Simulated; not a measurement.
Single-point calculation, with input and output: AlAs

System: AlAs (P6₃mc, 4 atoms in the cell).
Method: DFT, HSE06 with spin-orbit coupling, plane waves, PAW (unnamed code).

The structure derives from a Materials Project entry. The run did not end well. The geometry comes from this level: r2SCAN. Figures and captions count atoms from 1; the log counts them from 0 in places.

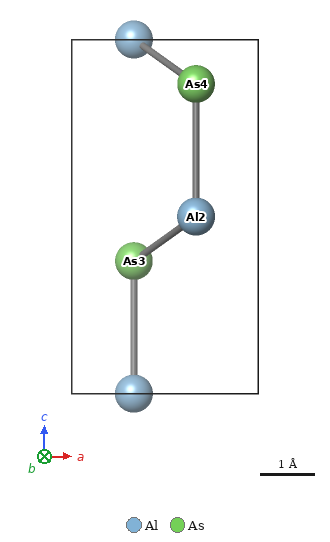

Figure 1. The structure as given in the input (ball-and-stick view of the cell of the calculation, along the b axis; atoms are numbered from 1 in the order of the input). Near neighbours in the crystal (not all of them lie inside the picture): Al has 4 As at 2.46 to 2.47 Å; As has 4 Al at 2.46 to 2.47 Å.

The input
```yaml
crystal:
  lattice:
    - [4.0063029459, 0.0, 0.0]
    - [-2.003151473, 3.4695601264, 0.0]
    - [0.0, 0.0, 6.5864297526]
  atoms:
    - { symbol: Al, position: [0.3333333333, 0.6666666667, 0.0008199295] }
    - { symbol: Al, position: [0.6666666667, 0.3333333333, 0.5008199295] }
    - { symbol: As, position: [0.3333333333, 0.6666666667, 0.3751800705] }
    - { symbol: As, position: [0.6666666667, 0.3333333333, 0.8751800705] }
kpoints:
  mp_grid: { grid: [6, 6, 2] }
  band_path:
    path:
      - [0.0, 0.0, 0.0]
      - [0.5, 0.0, 0.0]
      - [0.3333333333, 0.3333333333, 0.0]
      - [0.0, 0.0, 0.5]
      - [0.5, 0.0, 0.5]
      - [0.3333333333, 0.3333333333, 0.5]
      - [0.0, -0.5, 0.372396]
    npoints: 1
hamiltonian:
  xc: hse06
scf:
  occupations: { method: fixed }
  n_extra_bands: 10
magnetization:
  noncollinear: true
  spin_orbit: true
output:
  eigenvalues: true
```

Hardware: 2 threads of Arm Neoverse N1, 16 GiB of memory available, shared host.

Launched with:
```bash
dft run input.yaml --threads 2 --pin off --max-ram 2211MiB --backend cpu --events-out ev --progress --plain --runs-dir out
```

The program's output
```
scf.n_extra_bands = 10 over 36 filled bands (N_el = 36.0): the run solves 46 bands
Engine: dft, aarch64-unknown-linux-gnu
Pseudopotentials: kind: paw_fr
Pseudopotential: Al, paw_fr, valence charge 3, recommended cutoff 420 eV (normal), Al.paw#standard-fr
Pseudopotential: As, paw_fr, valence charge 15, recommended cutoff 420 eV (normal), As.paw#standard-fr
Functional definition: HSE06
  parameter a = 0.25
  parameter omega = 0.11/bohr
  exchange = pbe_x - a*pbe_x_sr(omega) + a*exact_x_sr(omega)
  correlation = pbe_c
davidson cushion auto → on  (no smearing: the cushion is to keep the highest requested band from converging to the state above it; pin scf.eigensolver.cushion to override)
non-collinear run that drives no moment, with spin-orbit: no starting moment large enough to seed its density (crystal.atoms[].spin), no starting occupations that ask for one, no magnetisation constraint and no magnetic field, so the semilocal B_xc is pinned to zero
Crystal: 4 atoms, lattice volume = 91.552 Å³
Basis set: ecut = 420 eV, 1787 PW (Γ)
Bands: 46, of which v1, the nominal top of the filled ones, is band 36 counted from 1 (35 counted from 0)
Symmetry: 12 space group operations + 12 with time reversal
Magnetic group: BNS 186.204 (UNI 1434), of the structure as read, at distance tolerance 4.5e-5 Å
k-points: 14 of 72
Projection manifold: j_resolved (fully-relativistic pseudo-atomic orbitals)
Non-local potential: Al, projectors of the file, l = 0: 2, l = 1: 4, l = 2: 2
Non-local potential: As, projectors of the file, l = 0: 2, l = 1: 4, l = 2: 6, l = 3: 2
PAW form: soft (Blöchl's): semilocal exchange-correlation on the pseudo side does not see the compensation charge
PAW frozen core: Al, regenerated for the run's functional, and the local potential with it (the file was generated under x = pbe(κ = 0.804, μ = 0.2195149727645171), c = pbe(β = 0.06672455060314922))
PAW frozen core: As, regenerated for the run's functional, and the local potential with it (the file was generated under x = pbe(κ = 0.804, μ = 0.2195149727645171), c = pbe(β = 0.06672455060314922))
PAW one-centre angular grid: Al, 110 points (default); XC on 64 Gauss nodes
PAW one-centre angular grid: As, 590 points (default); XC on 187 of its mesh's 2695 points in the sphere
Initial density: superposition of atomic densities (chi_scale 0.1, normalization cell, long waves kept (reshape's long-wave potential 0.00 eV rms))
Initial wavefunctions: pseudopotential atomic-orbital guess
Functional: x = pbe(κ = 0.804, μ = 0.2195149727645171), c = pbe(β = 0.06672455060314922), warm-up for x = pbe(κ = 0.804, μ = 0.2195149727645171) + 0.25 (exact − pbe) at short range (hse, ω = 0.20786987370883472 Å⁻¹), c = pbe(β = 0.06672455060314922); HSE06 as pw.x's `hse` composes it (authors' and Libxc's form: `xc: wpbeh`)
SCF iter   1: F=—  HF=-10789.623677 eV  |F-HF|=—  |Δ(HF+E_count)|=         —  Δρ=3.56e-2  dr2=1.32e0  dr2_m=0.00e0 (ungated)  ethr=1.00e-1  |M|=0.00e0 ∫|m|=0.00e0 μB  |m|>n=0.0e0 m-floor=0.0e0 τ_xc=0.0e0  β_m=0.30  ⟨swp⟩=4.2  Hψ=2553  notcnv=0
preconditioner: auto → none  [insulator: Δε(μ)=1.931 eV  Ē_g=8.989 eV  n_scr=22 (ndim 8)  ℏωp=15.5 eV  f_vac=0.000]
SCF iter   2: F=—  HF=-10789.506179 eV  |F-HF|=—  |Δ(HF+E_count)|=   1.17e-1  Δρ=2.39e-2  dr2=4.83e-1  dr2_m=0.00e0 (ungated)  ethr=3.68e-3  |M|=0.00e0 ∫|m|=0.00e0 μB  |m|>n=0.0e0 m-floor=0.0e0 τ_xc=0.0e0  β_m=0.51  ⟨swp⟩=4.6  Hψ=1702  notcnv=0
iter 3 solved again at ethr=4.13e-5 eV; its pass at ethr=1.34e-3 eV (dr2=1.49e-2 eV) is discarded
SCF iter   3: F=—  HF=-10789.444174 eV  |F-HF|=—  |Δ(HF+E_count)|=   6.20e-2  Δρ=4.67e-3  dr2=1.42e-2  dr2_m=0.00e0 (ungated)  ethr=4.13e-5  |M|=0.00e0 ∫|m|=0.00e0 μB  |m|>n=0.0e0 m-floor=0.0e0 τ_xc=0.0e0  β_m=0.55  ⟨swp⟩=5.1  Hψ=3295  notcnv=0  defer=4
SCF iter   4: F=—  HF=-10789.444567 eV  |F-HF|=—  |Δ(HF+E_count)|=   3.93e-4  Δρ=9.23e-4  dr2=4.52e-4  dr2_m=0.00e0 (ungated)  ethr=3.95e-5  |M|=0.00e0 ∫|m|=0.00e0 μB  |m|>n=0.0e0 m-floor=0.0e0 τ_xc=0.0e0  β_m=0.66  ⟨swp⟩=2.5  Hψ=1441  notcnv=0
SCF iter   5: F=-10789.444716 eV  HF=-10789.444716 eV  |F-HF|=2.13e-7  |Δ(HF+E_count)|=   1.50e-4  Δρ=1.79e-4  dr2=1.48e-5  dr2_m=0.00e0 (ungated)  ethr=1.25e-6  |M|=0.00e0 ∫|m|=0.00e0 μB  |m|>n=0.0e0 m-floor=0.0e0 τ_xc=0.0e0  ⟨swp⟩=4.3  Hψ=1914  notcnv=0
SCF 1 stopped early in 5 iterations: F = -10789.444716 eV  dr2 = 1.48e-5
  greatest PAW one-centre occupation: 0.999 electrons in one spin orbital (limit 2), on the As atom at site 3 (counted from 0), in its partial waves of l = 2
Projection manifold: j_resolved (fully-relativistic pseudo-atomic orbitals)
Initial density: handed on by an earlier stage of this run
Initial wavefunctions: those handed on with the density
Functional: x = pbe(κ = 0.804, μ = 0.2195149727645171) + 0.25 (exact − pbe) at short range (hse, ω = 0.20786987370883472 Å⁻¹), c = pbe(β = 0.06672455060314922); HSE06 as pw.x's `hse` composes it (authors' and Libxc's form: `xc: wpbeh`)
Exchange kernel: α = 0.2500, screened, ω = 0.2079 Å⁻¹, Wigner–Seitz truncation, v(0) = 1032.2391 eV·Å³, q-mesh 6×6×2, nearest image of the exchange supercell L = 13.17 Å, pair-density grid 20×20×30, without the augmentation charges, whose exchange is taken in its separable form by FFT convolution over the k-point mesh (sized by the pseudopotential files, 24×24×45 at the most), smooth part of the exact exchange by density-matrix convolution
Frozen-core exchange: fock
SCF iter   1: F=—  HF=-10791.122614 eV  |F-HF|=—  |Δ(HF+E_count)|=         —  Δρ=4.32e-3  dr2=1.08e-2  dr2_m=0.00e0 (ungated)  ethr=4.12e-7  |M|=0.00e0 ∫|m|=0.00e0 μB  |m|>n=0.0e0 m-floor=0.0e0 τ_xc=0.0e0  β_m=0.30  ⟨swp⟩=8.5  Hψ=3871  notcnv=0
preconditioner: auto → none  [insulator: Δε(μ)=2.287 eV  Ē_g=10.044 eV  n_scr=22 (ndim 8)  ℏωp=15.5 eV  f_vac=0.018]
SCF iter   2: F=—  HF=-10791.109767 eV  |F-HF|=—  |Δ(HF+E_count)|=   1.28e-2  Δρ=3.06e-3  dr2=4.02e-3  dr2_m=0.00e0 (ungated)  ethr=4.12e-7  |M|=0.00e0 ∫|m|=0.00e0 μB  |m|>n=0.0e0 m-floor=0.0e0 τ_xc=0.0e0  β_m=0.44  ⟨swp⟩=4.9  Hψ=2766  notcnv=0
SCF iter   3: F=—  HF=-10791.107004 eV  |F-HF|=—  |Δ(HF+E_count)|=   2.76e-3  Δρ=9.13e-4  dr2=8.90e-4  dr2_m=0.00e0 (ungated)  ethr=4.12e-7  |M|=0.00e0 ∫|m|=0.00e0 μB  |m|>n=0.0e0 m-floor=0.0e0 τ_xc=0.0e0  β_m=0.53  ⟨swp⟩=4.1  Hψ=2556  notcnv=0
SCF iter   4: F=—  HF=-10791.115408 eV  |F-HF|=—  |Δ(HF+E_count)|=   8.40e-3  Δρ=4.57e-4  dr2=8.40e-5  dr2_m=0.00e0 (ungated)  ethr=4.12e-7  |M|=0.00e0 ∫|m|=0.00e0 μB  |m|>n=0.0e0 m-floor=0.0e0 τ_xc=0.0e0  β_m=0.53  ⟨swp⟩=4.8  Hψ=2737  notcnv=0
SCF iter   5: F=—  HF=-10791.115352 eV  |F-HF|=—  |Δ(HF+E_count)|=   5.68e-5  Δρ=5.24e-5  dr2=1.43e-5  dr2_m=0.00e0 (ungated)  ethr=2.15e-7  |M|=0.00e0 ∫|m|=0.00e0 μB  |m|>n=0.0e0 m-floor=0.0e0 τ_xc=0.0e0  β_m=0.69  ⟨swp⟩=3.0  Hψ=1927  notcnv=0
SCF iter   6: F=-10791.115473 eV  HF=-10791.115474 eV  |F-HF|=1.25e-6  |Δ(HF+E_count)|=   1.23e-4  Δρ=6.49e-5  dr2=3.14e-6  dr2_m=0.00e0 (ungated)  ethr=4.06e-9  |M|=0.00e0 ∫|m|=0.00e0 μB  |m|>n=0.0e0 m-floor=0.0e0 τ_xc=0.0e0  ⟨swp⟩=5.1  Hψ=2536  notcnv=0
SCF 2 stopped early in 6 iterations: F = -10791.115473 eV  dr2 = 3.14e-6
  greatest PAW one-centre occupation: 0.999 electrons in one spin orbital (limit 2), on the As atom at site 2 (counted from 0), in its partial waves of l = 2
hybrid outer 1: dexx = +9.887e-3 eV, tail = 9.18e-5 eV
Projection manifold: j_resolved (fully-relativistic pseudo-atomic orbitals)
Exchange kernel: α = 0.2500, screened, ω = 0.2079 Å⁻¹, Wigner–Seitz truncation, v(0) = 1032.2391 eV·Å³, q-mesh 6×6×2, nearest image of the exchange supercell L = 13.17 Å, pair-density grid 20×20×30, without the augmentation charges, whose exchange is taken in its separable form by FFT convolution over the k-point mesh (sized by the pseudopotential files, 24×24×45 at the most), smooth part of the exact exchange by density-matrix convolution
Frozen-core exchange: fock
SCF iter   1: F=—  HF=-10791.115933 eV  |F-HF|=—  |Δ(HF+E_count)|=         —  Δρ=4.33e-5  dr2=1.01e-6  dr2_m=0.00e0 (ungated)  ethr=1.27e-6  |M|=0.00e0 ∫|m|=0.00e0 μB  |m|>n=0.0e0 m-floor=0.0e0 τ_xc=0.0e0  β_m=0.30  ⟨swp⟩=2.2  Hψ=1436  notcnv=0
preconditioner: auto → none  [insulator: Δε(μ)=2.298 eV  Ē_g=10.042 eV  n_scr=22 (ndim 8)  ℏωp=15.5 eV  f_vac=0.020]
SCF iter   2: F=—  HF=-10791.115934 eV  |F-HF|=—  |Δ(HF+E_count)|=   5.94e-7  Δρ=1.69e-5  dr2=4.04e-7  dr2_m=0.00e0 (ungated)  ethr=2.31e-9  |M|=0.00e0 ∫|m|=0.00e0 μB  |m|>n=0.0e0 m-floor=0.0e0 τ_xc=0.0e0  β_m=0.65  ⟨swp⟩=4.4  Hψ=2708  notcnv=0
iter 3 solved again at ethr=1.73e-11 eV; its pass at ethr=6.36e-10 eV (dr2=6.22e-9 eV) is discarded
SCF iter   3: F=—  HF=-10791.115934 eV  |F-HF|=—  |Δ(HF+E_count)|=   1.31e-7  Δρ=3.48e-6  dr2=1.09e-7  dr2_m=0.00e0 (ungated)  ethr=1.73e-11  |M|=0.00e0 ∫|m|=0.00e0 μB  |m|>n=0.0e0 m-floor=0.0e0 τ_xc=0.0e0  β_m=0.75  ⟨swp⟩=3.1  Hψ=3557  notcnv=0
SCF iter   4: F=-10791.115934 eV  HF=-10791.115934 eV  |F-HF|=1.21e-8  |Δ(HF+E_count)|=   4.67e-7  Δρ=4.97e-6  dr2=3.67e-8  dr2_m=0.00e0 (ungated)  ethr=1.69e-11  |M|=0.00e0 ∫|m|=0.00e0 μB  |m|>n=0.0e0 m-floor=0.0e0 τ_xc=0.0e0  ⟨swp⟩=5.9  Hψ=2846  notcnv=0  defer=11
SCF 3 converged in 4 iterations: F = -10791.115934 eV  dr2 = 3.67e-8
```

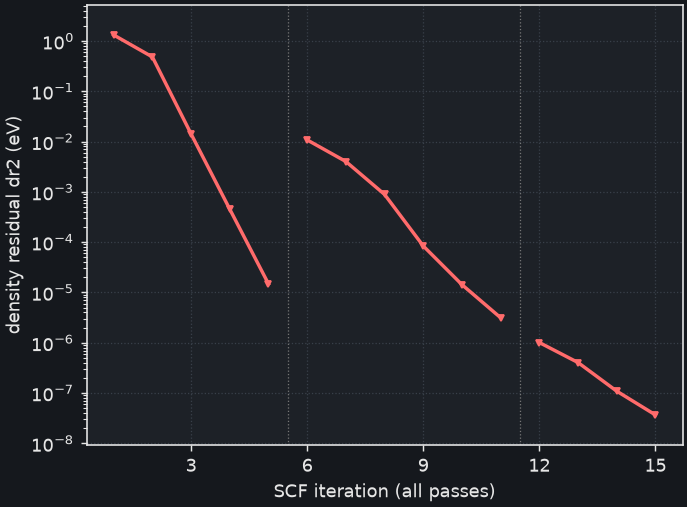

Figure 2. Convergence of the self-consistent field: density residual dr2 against the SCF iteration. The run starts with a semilocal functional; after that each stretch between dotted lines is one SCF of the hybrid functional between two exact rebuilds of the exchange operator by the outer loop. Early passes are stopped at a loose threshold. The passes take 5, 6 and 4 iterations.

```
hybrid outer 2: dexx = +6.294e-7 eV, tail = 9.40e-8 eV, Δε = 2.85e-3 eV (about 2.15e-4 eV left of the loop's levels)
the search or the solves at the SCF's close seem to have found levels that the self-consistency loop had missed (the run counts 1). By its estimate they hold under 1e-12 electrons; where the run keeps them, the occupations were computed again with them
NSCF: frozen V_eff on 7 k-points
```

What the run reported

```csv
quantity,value
outcome,stopped at the time limit
space group (tolerance 0.01 Å),P6₃mc (186)
wall time,21 min (CPU time 40 min)
peak memory,1.7 GiB
```

What went wrong

The run was cut off by its time limit, so the output is incomplete.
